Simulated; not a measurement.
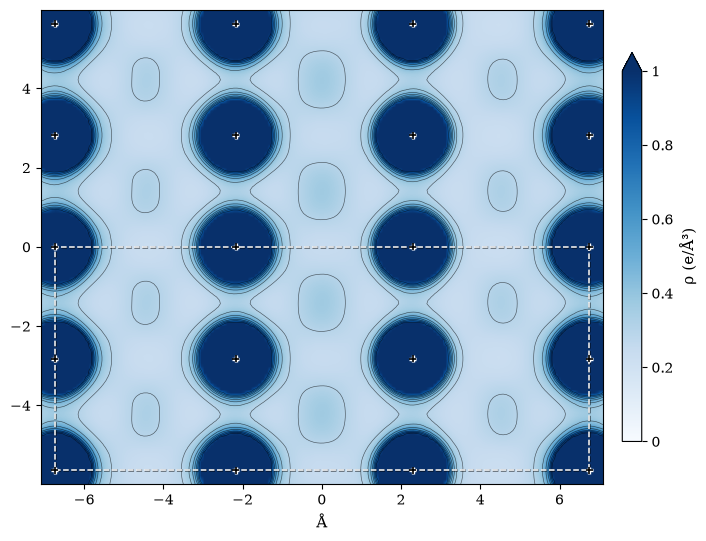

The valence electron density on a plane through atoms (crosses mark nuclei in the plane).

These are results of an electronic-structure code, Kohn-Sham DFT of a periodic cell, PBEsol, built-in PAW, not measurements.

Candidates:
A. TaMoW, a = 3.24 Å, b = 4.62 Å, c = 13.49 Å, α = 90.00°, β = 90.00°, γ = 90.00°. Space group Fmm2; a cell that goes back to a database of computed crystals (as listed there, or changed since), not necessarily the ambient phase; computed pressure about −10 GPa in this cell.
B. TiO, a = 4.99 Å, b = 4.99 Å, c = 2.87 Å, α = 90.00°, β = 90.00°, γ = 120.00°. Space group P-62m; a cell that goes back to a database of computed crystals (as listed there, or changed since), not necessarily the ambient phase; computed pressure about −6 GPa in this cell.

Which system is this?

Candidate A: TaMoW on the (11̄0) plane of the conventional cell, which holds W, Ta and Mo. W–W (2.82 Å): ρ at the midpoint is about 0.37 e/Å³.

Cost: of two timed runs behind this (inputs of 3 to 6 atoms), the shorter needed 9.4 s of wall time and the longer 22 s, on 2 threads of AMD EPYC 7R43 (Zen 3) or Arm Neoverse V1. Of these: PBEsol band structure, 22 s. The hosts were shared, so the times are rough. The program was a development build.
